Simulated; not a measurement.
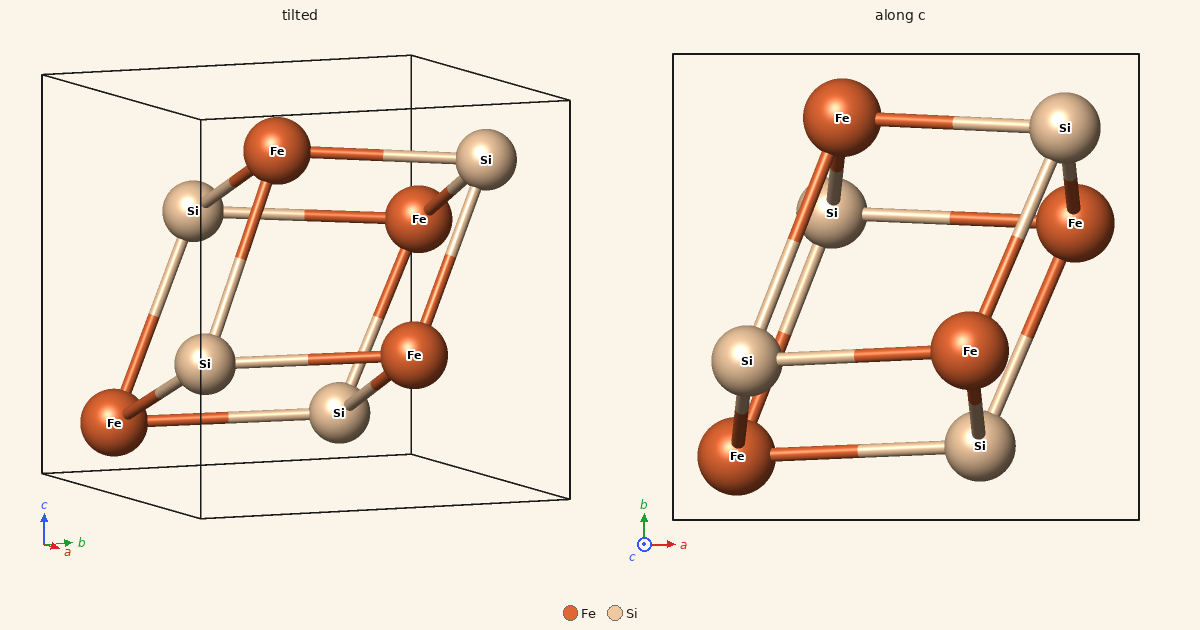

Figure: ball-and-stick view slightly off an axis and along the c axis. One conventional unit cell is outlined, and atoms on its boundary appear in each equivalent place.

FeSi, space group P2_13 (No. 198), a = 4.403 Å, b = 4.403 Å, c = 4.403 Å, α = 90.00°, β = 90.00°, γ = 90.00°. The initial geometry was a structure listed in the Materials Project. Earlier steps of the study may have refined or changed the cell and positions. It went into a calculation with the program.

This one geometry was computed with an electronic-structure code (DFT, plane waves, PAW) at four levels of theory: HSE06, PBE0, PBE and r2SCAN. It was relaxed beforehand with r2SCAN.

### Which level gives the highest pressure at this volume, and what does that say about its equilibrium volume?

Highest: PBE (7.3 GPa), which points to the largest equilibrium volume. Lowest, with the smallest volume: HSE06 (-4.0 GPa) and PBE0 (-4.3 GPa). Levels within 0.5 GPa of each other can't be told apart.

### How does the band gap change with the level of theory?

PBE: a gap of 0.18 eV, indirect, though the smallest direct gap is only 6 meV larger; r2SCAN: a gap of 0.34 eV, indirect; HSE06: a gap of 1.47 eV, indirect; PBE0: a gap of 2.20 eV, indirect.

### Collect the results in a table.

| level | cutoff (eV) | k-mesh of the run's cell | gap (eV) | pressure (GPa) |
| --- | --- | --- | --- | --- |
| HSE06 | 420 | 4×4×4 | 1.47 | -4.0 |
| PBE0 | 420 | 4×4×4 | 2.20 | -4.3 |
| PBE | 420 | 6×6×6 | 0.18 | 7.3 |
| r2SCAN | 500 | 6×6×6 | 0.34 | 0.0 |

Gaps are taken on the k-mesh, the band path or extra points of each run.

Wall-clock times with 8 atoms in the input: PBE band structure, 6.5 s; r2SCAN single point, 8.1 s; HSE06 single point, 93 s; PBE0 single point, 94 s. They ran on 4 threads of Arm Neoverse V2. Launch command: `dft run input.yaml --threads 4 --pin off --max-ram 5529MiB --backend cpu --events-out ev --progress --plain --runs-dir out`. Each time covers all that its run computed. The hosts were shared, so the times are rough. The program was a development build.
